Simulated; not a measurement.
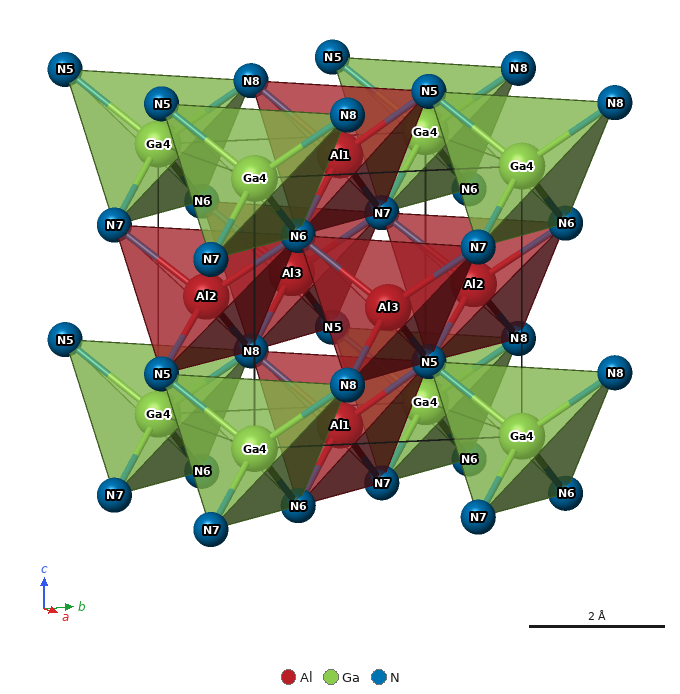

Figure 1. The structure (polyhedral view of the cell of the calculation, seen slightly off an axis; polyhedra are completed across the faces of the cell; atoms are numbered from 1 in the order of the input). An atom can appear more than once, as a periodic image.

**Al3GaN4: one change and its effect**

System: Al3GaN4 (P-42m, 8 atoms in the cell).
Method of the first run: DFT r2SCAN, scalar-relativistic, plane waves, PAW, no spin polarisation.

The structure derives from a Materials Project entry. Text and figures count atoms from 1; the logs count them from 0 in places.

**The input, the first run**
```yaml
crystal:
  lattice:
    - [4.2251878009, 0.0, 0.0]
    - [0.0, 4.2251878009, 0.0]
    - [0.0, 0.0, 4.0491383092]
  atoms:
    - { symbol: Al, position: [0.5, 0.5, 0.0] }
    - { symbol: Al, position: [0.5, 0.0, 0.5] }
    - { symbol: Al, position: [0.0, 0.5, 0.5] }
    - { symbol: Ga, position: [0.0, 0.0, 0.0] }
    - { symbol: "N", position: [0.7444581602, 0.7444581602, 0.2555418398] }
    - { symbol: "N", position: [0.7444581602, 0.2555418398, 0.7444581602] }
    - { symbol: "N", position: [0.2555418398, 0.7444581602, 0.7444581602] }
    - { symbol: "N", position: [0.2555418398, 0.2555418398, 0.2555418398] }
basis:
  ecutwfc: 500
kpoints:
  mp_grid: { grid: [6, 6, 6] }
hamiltonian:
  xc: r2scan
scf:
  occupations: { method: gaussian, width: 0.05 }
output:
  forces: true
  stress: true
  eigenvalues: true
```

Command:
```bash
dft run input.yaml --threads 2 --pin off --max-ram 5120MiB --backend cpu --events-out ev --progress --plain --runs-dir out
```

Hardware: 2 threads of Arm Neoverse V1, 24 GiB of memory available, shared host.

**Output, shortened to warnings, some set-up lines, iterations and results (the first run)**
```
Basis set: ecut = 500 eV, 1863 PW (Γ), exchange–correlation on 128×128×120 points (64 copies of the dense FFT grid, shifted against one another)
Symmetry: 8 space group operations
k-points: 40 of 216 (time reversal used)
Initial density: superposition of atomic densities (neutral atoms: chi_scale 0, normalization atom), corrected by the library's trained network
[...]
SCF iter   1: F=—  HF=-6959.676686 eV  |F-HF|=—  |Δ(HF+E_count)|=         —  Δρ=8.77e-3  dr2=4.40e-2  dr2_τ=8.69e-1  ethr=1.77e-3  ⟨swp⟩=8.3  Hψ=6237  notcnv=0
SCF iter   2: F=—  HF=-6959.992255 eV  |F-HF|=—  |Δ(HF+E_count)|=   3.16e-1  Δρ=5.64e-3  dr2=1.88e-2  dr2_τ=4.12e-4  ethr=1.05e-4  ⟨swp⟩=2.5  Hψ=2535  notcnv=0  defer=150
SCF iter   3: F=—  HF=-6959.989619 eV  |F-HF|=—  |Δ(HF+E_count)|=   2.64e-3  Δρ=2.90e-3  dr2=3.03e-3  dr2_τ=2.99e-4  ethr=4.48e-5  ⟨swp⟩=2.0  Hψ=1853  notcnv=0  defer=110
SCF iter   4: F=—  HF=-6959.989400 eV  |F-HF|=—  |Δ(HF+E_count)|=   2.19e-4  Δρ=3.89e-4  dr2=6.56e-5  dr2_τ=2.65e-5  ethr=7.22e-6  ⟨swp⟩=2.5  Hψ=1949  notcnv=0  defer=110
SCF iter   5: F=—  HF=-6959.989429 eV  |F-HF|=—  |Δ(HF+E_count)|=   2.93e-5  Δρ=1.18e-4  dr2=7.13e-6  dr2_τ=4.09e-7  ethr=1.56e-7  ⟨swp⟩=2.2  Hψ=1861  notcnv=0  defer=110
SCF iter   6: F=—  HF=-6959.989434 eV  |F-HF|=—  |Δ(HF+E_count)|=   4.39e-6  Δρ=2.63e-5  dr2=3.54e-7  dr2_τ=2.24e-8  ethr=1.70e-8  ⟨swp⟩=2.4  Hψ=1904  notcnv=0  defer=110
SCF iter   7: F=-6959.989434 eV  HF=-6959.989434 eV  |F-HF|=3.99e-9  |Δ(HF+E_count)|=   2.71e-8  Δρ=6.40e-6  dr2=2.45e-8  dr2_τ=2.15e-9  ethr=2.38e-10  ⟨swp⟩=10.2  Hψ=5171  …
SCF 1 converged in 7 iterations: F = -6959.989434 eV  dr2 = 2.45e-8
SCF converged after 7 iterations
Free energy (F): -6959.989434 eV
Harris-Foulkes:  -6959.989434 eV  (|F-HF|=3.99e-9)
Internal energy: -6959.989434 eV  (E = F + TS)
E sigma→0 (E₀):  -6959.989434 eV
Fermi energy:    11.518514 eV
--- Per-component energies (eV) ---
  E_band       = 80.910162
  E_kinetic    = 760.330484
  E_local      = -2916.384106  (includes V_loc(G=0)·N_el)
  E_nonlocal   = 645.920361
  E_hartree    = 1301.409728
  E_xc         = -428.121406
  E_vxc        = -514.156460  (∫ρ·V_xc dr)
  E_paw        = -3947.786333  (= ΣΔE_a)
  E_vpaw       = -524.968243  (= ΣTr[D̂ρ^β])
  E_aug_tail   = 0.000037  (compensation charges beyond the density's cutoff)
  E_vtau       = 27.354550  (kinetic-family band-sum trace: ∫τ·v_τ [+ j·A + Jᵃ·Aᵃ] dr)
  E_ewald      = -2374.406547
  E_core_change = -0.951652  (= ΣΔE_core)
  E_smearing   = -0.000000  (= −TS)
  E_closure    = 0.000000  (closes the sum)
  Σ components = -6959.989434   (vs F -6959.989434, Δ=0.00e0)
--- Forces (eV/Å), atoms counted from 1 ---
  atom   1  Al    -0.00000000     0.00000000     0.00000000
  atom   2  Al    -0.00000000     0.00000000     0.00000000
  atom   3  Al    -0.00000000     0.00000000     0.00000000
  atom   4  Ga    -0.00000000     0.00000000     0.00000000
  atom   5  N     -0.02437101    -0.02437101     0.10709524
  atom   6  N     -0.02437101     0.02437101    -0.10709524
  atom   7  N      0.02437101    -0.02437101    -0.10709524
  atom   8  N      0.02437101     0.02437101     0.10709524
  max |Σ_I F_I| component: 7.63e-17 eV/Å
--- Stress (GPa, compression-positive) ---
       45.592711       0.000000       0.000000
        0.000000      45.592711      -0.000000
        0.000000      -0.000000      49.540086
  P = ⅓ Tr σ = 46.9085 GPa (469.085 kbar)
```

The second run used a changed input.

**The two runs side by side**

```csv
quantity,the first run,the second run
outcome,converged,converged
free energy per atom (eV),−869.9987,−870.1572
gap on the mesh (eV),3.88,3.92
pressure (GPa),46.91,19.68
volume per atom (Å³),9.04,9.82
largest force (eV/Å),0.113,0.057
SCF iterations,7,7
irreducible k-points,40,40
plane waves at Γ,1863,2001
wall time (shared host),9.5 s,11 s
```

What was changed in the input?

The change (lines with − go, lines with + come):
```diff
-    - [0.0, 0.0, 4.0491383092]
+    - [0.0, 0.0, 4.4012372926]
```

With the same functional and potentials, the second run lies 158.5 meV per atom lower. The gap on the mesh goes from 3.88 to 3.92 eV. The pressure goes from 46.91 to 19.68 GPa. The largest force goes from 0.113 to 0.057 eV/Å. The volume per atom goes from 9.04 to 9.82 Å³. The number of SCF iterations is the same. The plane waves at Γ go from 1863 to 2001.

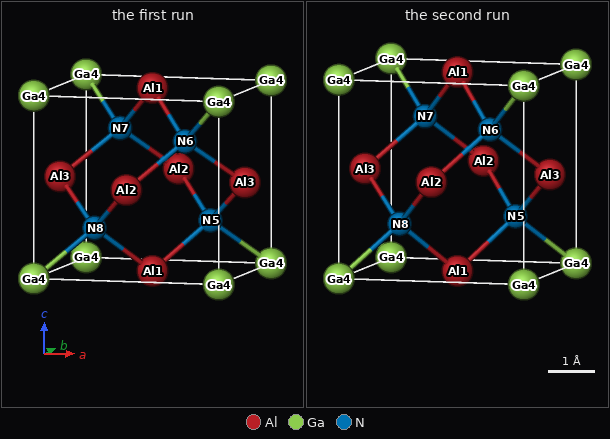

Figure 2. The two input geometries at one scale (ball-and-stick view of the cell of the calculation, seen slightly off an axis). No atom moves by more than 0.005 Å relative to the cell. Cell: a = b stay at 4.225 Å, c 4.049 → 4.401 Å (+8.7 %). Volume +8.7 %. Among the contacts that change: Al1–N5 1.790 → 1.844 Å, Ga4–N5 1.845 → 1.896 Å.

**Output, shortened to warnings, some set-up lines, iterations and results (the second run)**
```
Basis set: ecut = 500 eV, 2001 PW (Γ), exchange–correlation on 128×128×144 points (64 copies of the dense FFT grid, shifted against one another)
Symmetry: 8 space group operations
k-points: 40 of 216 (time reversal used)
Initial density: superposition of atomic densities (neutral atoms: chi_scale 0, normalization atom), corrected by the library's trained network
[...]
SCF iter   1: F=—  HF=-6960.981556 eV  |F-HF|=—  |Δ(HF+E_count)|=         —  Δρ=8.59e-3  dr2=4.58e-2  dr2_τ=6.99e-1  ethr=1.77e-3  ⟨swp⟩=7.9  Hψ=6174  notcnv=0
SCF iter   2: F=—  HF=-6961.260469 eV  |F-HF|=—  |Δ(HF+E_count)|=   2.79e-1  Δρ=5.38e-3  dr2=1.83e-2  dr2_τ=3.80e-4  ethr=1.09e-4  ⟨swp⟩=2.4  Hψ=2521  notcnv=0  defer=149
SCF iter   3: F=—  HF=-6961.258182 eV  |F-HF|=—  |Δ(HF+E_count)|=   2.29e-3  Δρ=2.70e-3  dr2=2.68e-3  dr2_τ=3.04e-4  ethr=4.36e-5  ⟨swp⟩=2.0  Hψ=1862  notcnv=0  defer=109
SCF iter   4: F=—  HF=-6961.257624 eV  |F-HF|=—  |Δ(HF+E_count)|=   5.58e-4  Δρ=4.16e-4  dr2=7.87e-5  dr2_τ=3.18e-5  ethr=6.39e-6  ⟨swp⟩=2.8  Hψ=2071  notcnv=0  defer=109
SCF iter   5: F=—  HF=-6961.257643 eV  |F-HF|=—  |Δ(HF+E_count)|=   1.87e-5  Δρ=1.22e-4  dr2=1.04e-5  dr2_τ=4.57e-7  ethr=1.87e-7  ⟨swp⟩=3.0  Hψ=1934  notcnv=0  defer=109
SCF iter   6: F=—  HF=-6961.257646 eV  |F-HF|=—  |Δ(HF+E_count)|=   3.48e-6  Δρ=4.63e-5  dr2=1.35e-6  dr2_τ=9.07e-8  ethr=2.48e-8  ⟨swp⟩=2.0  Hψ=1849  notcnv=0  defer=109
SCF iter   7: F=-6961.257646 eV  HF=-6961.257646 eV  |F-HF|=9.51e-9  |Δ(HF+E_count)|=   1.36e-7  Δρ=5.22e-6  dr2=1.69e-8  dr2_τ=1.92e-9  ethr=2.38e-10  ⟨swp⟩=8.7  Hψ=5075  …
SCF 1 converged in 7 iterations: F = -6961.257646 eV  dr2 = 1.69e-8
SCF converged after 7 iterations
Free energy (F): -6961.257646 eV
Harris-Foulkes:  -6961.257646 eV  (|F-HF|=9.51e-9)
Internal energy: -6961.257646 eV  (E = F + TS)
E sigma→0 (E₀):  -6961.257646 eV
Fermi energy:    10.436863 eV
--- Per-component energies (eV) ---
  E_band       = 41.817098
  E_kinetic    = 743.584313
  E_local      = -2995.398513  (includes V_loc(G=0)·N_el)
  E_nonlocal   = 642.258310
  E_hartree    = 1327.688773
  E_xc         = -423.030627
  E_vxc        = -507.356065  (∫ρ·V_xc dr)
  E_paw        = -3946.109042  (= ΣΔE_a)
  E_vpaw       = -523.824225  (= ΣTr[D̂ρ^β])
  E_aug_tail   = 0.000035  (compensation charges beyond the density's cutoff)
  E_vtau       = 27.177249  (kinetic-family band-sum trace: ∫τ·v_τ [+ j·A + Jᵃ·Aᵃ] dr)
  E_ewald      = -2309.299241
  E_core_change = -0.951652  (= ΣΔE_core)
  E_smearing   = -0.000000  (= −TS)
  E_closure    = 0.000000  (closes the sum)
  Σ components = -6961.257646   (vs F -6961.257646, Δ=0.00e0)
--- Forces (eV/Å), atoms counted from 1 ---
  atom   1  Al    -0.00000000     0.00000000     0.00000000
  atom   2  Al    -0.00000000     0.00000000     0.00000000
  atom   3  Al    -0.00000000     0.00000000     0.00000000
  atom   4  Ga    -0.00000000     0.00000000     0.00000000
  atom   5  N     -0.03581736    -0.03581736    -0.02656159
  atom   6  N     -0.03581736     0.03581736     0.02656159
  atom   7  N      0.03581736    -0.03581736     0.02656159
  atom   8  N      0.03581736     0.03581736    -0.02656159
  max |Σ_I F_I| component: 1.25e-16 eV/Å
--- Stress (GPa, compression-positive) ---
       21.761081       0.000000       0.000000
        0.000000      21.761081      -0.000000
        0.000000      -0.000000      15.517352
  P = ⅓ Tr σ = 19.6798 GPa (196.798 kbar)
```

For the first run: The cell is under a pressure of 47 GPa at this level, so it is not at its equilibrium volume. For the second run: The cell is under a pressure of 19.7 GPa at this level, so it is not at its equilibrium volume.
